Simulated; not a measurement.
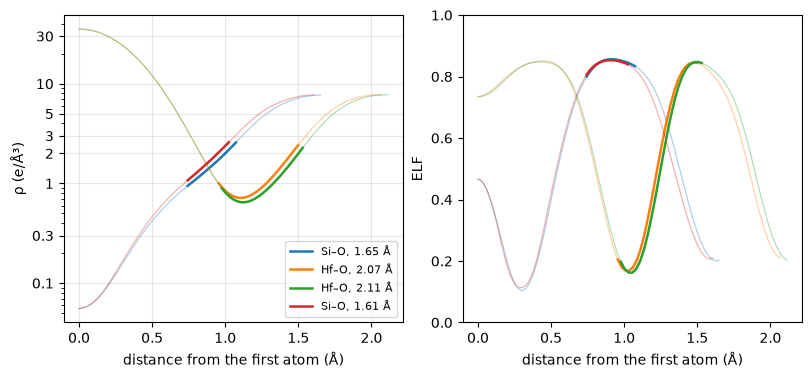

Hf$_{7}$Si$_{8}$O$_{32}$ (cell with a defect). Valence electron density and ELF along straight lines between neighbouring atoms. Thin, pale parts lie inside the atomic spheres.

Spin-polarised.

The calculation used an electronic-structure code, DFT PBE, scalar-relativistic, plane waves, PAW.

The density is the valence pseudo-density of a PAW calculation; it isn't the true density close to the nuclei.

### Compare the contacts.

Si–O (1.65 Å): ρ is about 1.2 e/Å³ halfway; the ELF peaks at about 0.85 between the atoms; a polar covalent bond.
Hf–O (2.07 Å): ρ is about 0.77 e/Å³ halfway; the ELF peaks at about 0.85 in the valence shell of O, 0.6 Å from its nucleus, and drops to about 0.15 between the two atoms: no localised pair shows between them.
Hf–O (2.11 Å): ρ is about 0.69 e/Å³ halfway; the ELF peaks at about 0.85 in the valence shell of O, 0.6 Å from its nucleus, and drops to about 0.15 between the two atoms (no shared electron pair shows on this line).
Si–O (1.61 Å): the density is about 1.3 e/Å³ at the midpoint; the ELF peaks at about 0.85 between the atoms: a short, strongly polar bond.

Time and hardware: the PBE relaxation behind this (47 atoms in its input) needed 2.1 min (wall time) on 4 threads of AMD EPYC 9R45 (Zen 5), with a peak memory of 3 GiB. Command: `dft run input.yaml --threads 4 --pin off --max-ram 10240MiB --backend cpu --events-out ev --progress --plain --runs-dir out`. The host was shared, and the program was a development build.
